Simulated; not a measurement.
A series of calculations on MgS

**1. Vibrations**

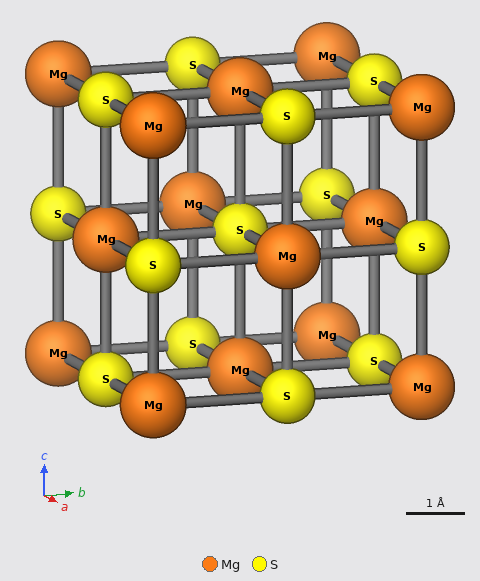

Normal modes of a crystal of MgS relaxed at 12 GPa, space group Fm-3m (No. 225), at the zone centre. Style: ball-and-stick. Shown: the conventional cell (4 times the calculation's cell), from a free direction. Lengths and directions refer to the drawn axes.

The calculation used DFT PBEsol, scalar-relativistic, plane waves, PAW. Set-up: plane-wave cutoff 420 eV; k-point mesh 8 × 8 × 8; occupations fixed; target pressure 12 GPa; no spin polarisation.

Frequencies are those without the non-analytic (LO–TO) term.

Give the spectrum at this point.

Answer. The calculation's cell holds 2 atoms, so there are 3 optical modes, in 1 level. The optical modes span T₁u. No level is unstable.

```csv
level,symmetry,frequency (cm⁻¹),activity
1,T₁u,325,infrared-active
```

The modes drawn as arrows (one member of each degenerate set):

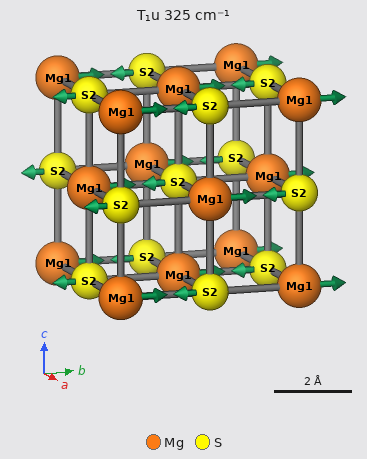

**2. One mode**

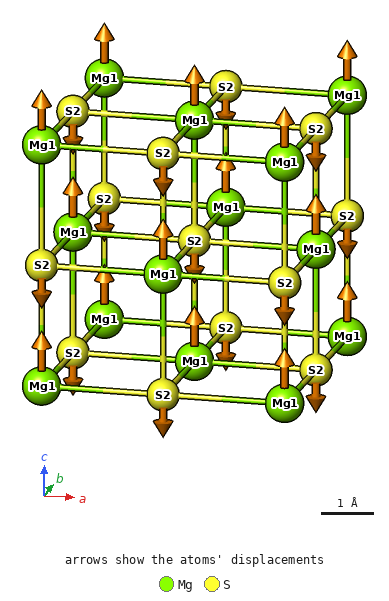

One vibrational mode of a crystal of MgS relaxed at 20 GPa at the zone centre. Displacements are drawn as orange arrows; their common scale and sign are arbitrary. The picture is a ball-and-stick view of the conventional cell (4 times the calculation's cell), seen slightly off an axis. Lengths and directions refer to the drawn axes.

Computed with an electronic-structure code, DFT PBEsol, scalar-relativistic, plane waves, PAW. (plane-wave cutoff 420 eV; k-point mesh 8 × 8 × 8; occupations fixed; target pressure 20 GPa; no spin polarisation)

Frequencies are those without the non-analytic (LO–TO) term.

Describe the mode and give its frequency.

Answer. This is the T₁u mode (triply degenerate; one member of the set is drawn) at 11.0 THz, the only optical level, infrared-active by symmetry. The Mg sublattice moves against the S sublattice, along c; it stretches the shortest Mg–S bonds (2.44 Å); the kinetic energy is shared as Mg 57 %, S 43 %. Its infrared intensity is 23 (D/Å)²/amu for the set. The value is the transverse one; the longitudinal partner lies at 483 cm⁻¹.

**3. Softest mode**

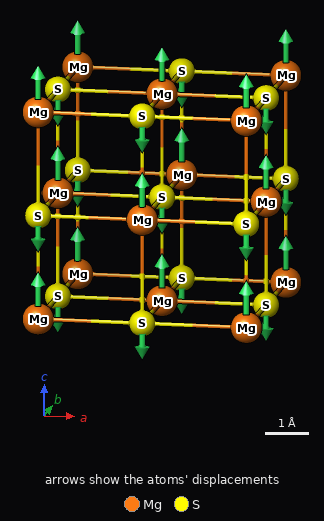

The lowest optical mode of a crystal of MgS relaxed at 12 GPa, space group Fm-3m (No. 225), at the zone centre. The green arrows give the relative displacements of the atoms. Style: ball-and-stick. Shown: the conventional cell (4 times the calculation's cell), slightly off an axis. Lengths and directions refer to the drawn axes.

Level of theory: DFT PBE, scalar-relativistic, plane waves, PAW.

Input
```yaml
crystal:
  lattice:
    - [0.0, 2.5076982378, 2.5076982378]
    - [2.5076982378, 0.0, 2.5076982378]
    - [2.5076982378, 2.5076982378, 0.0]
  atoms:
    - { symbol: Mg, position: [0.0, 0.0, 0.0] }
    - { symbol: S, position: [0.5, 0.5, 0.5] }
basis:
  ecutwfc: 420
kpoints:
  mp_grid: { grid: [8, 8, 8] }
hamiltonian:
  xc: pbe
scf:
  occupations: { method: fixed }
output:
  eigenvalues: true
phonons:
  method: dfpt
  dielectric: true
  rigid_motions: translations
  eigenvectors: true
```

Run as
```bash
dft run input.yaml --threads 1 --pin off --max-ram 1228MiB --backend cpu --events-out ev --progress --plain --runs-dir out
```

Frequencies are those without the non-analytic (LO–TO) term.

Q: Is the structure stable against all modes at this point?

A: Yes: this softest mode has a real frequency, and so have all others here. That speaks for this wave vector alone: the rest of the zone wasn't checked in this run. This is the T₁u mode (triply degenerate; one member of the set is drawn) at 310 cm⁻¹, the only optical level, infrared-active by symmetry. The Mg sublattice moves against the S sublattice, along c; it stretches the shortest Mg–S bonds (2.51 Å); the kinetic energy is shared as Mg 57 %, S 43 %. Its infrared intensity is 25 (D/Å)²/amu for the set. The value is the transverse one; the longitudinal partner lies at 446 cm⁻¹.

Wall times: PBEsol phonon run (2 runs), 23 to 24 s each; PBE phonon run, 26 s. They ran on one thread of Intel Xeon Platinum 8259CL (Skylake/Cascade Lake). Each time covers all that its run computed. The hosts were shared, and the program was a development build.
